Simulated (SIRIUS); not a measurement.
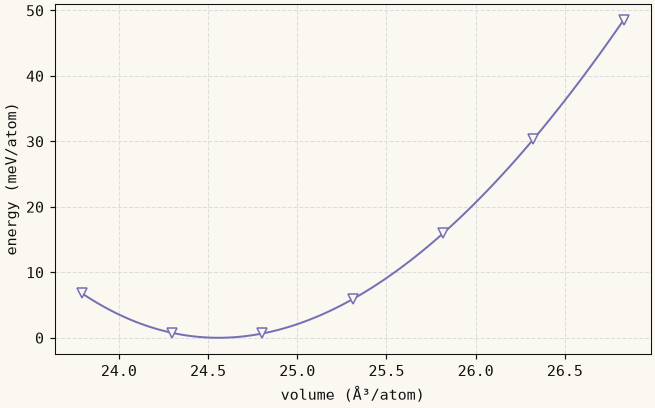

The figure shows the energy against volume for ZrSeS, space group P3m1 (No. 156).

Structure:
```
Zr Se S
1.0
     3.75002    0.00000    0.00000
    -1.87501    3.24762    0.00000
     0.00000    0.00000    6.23482
Zr Se S
1 1 1
Direct
  0.00000 0.00000 0.01251
  0.66667 0.33333 0.75338
  0.33333 0.66667 0.23411
```

Method: all-electron LAPW DFT, no spin polarisation; energies at scaled volumes of the given cell, shape and fractions fixed, counted from the fit's minimum, third-order Birch-Murnaghan fit (SIRIUS 7.12.0). Level: PBEsol.

```tsv
setting	value
k mesh	8×8×5
occupations	Fermi–Dirac
smearing width	0.05 eV
potentials	all electron FP LAPW
program settings	basis apw+lo standard, gk cutoff 3.64 1/bohr, pw cutoff 20 1/bohr
```

> How stiff is the solid, and where is its volume at rest?

A third-order Birch–Murnaghan fit gives V0 = 24.56 Å³/atom, B0 = 86.4 GPa and B′ = 4.2.

Note: the atomic fractions, and in a volume scan the shape, are frozen while scaling, which makes layered, chain and framework solids too stiff.

The PBEsol equation of state behind this (3 atoms in its input) took 20 min on one thread of Arm Neoverse V2. The host was shared with other jobs, which can slow a run.
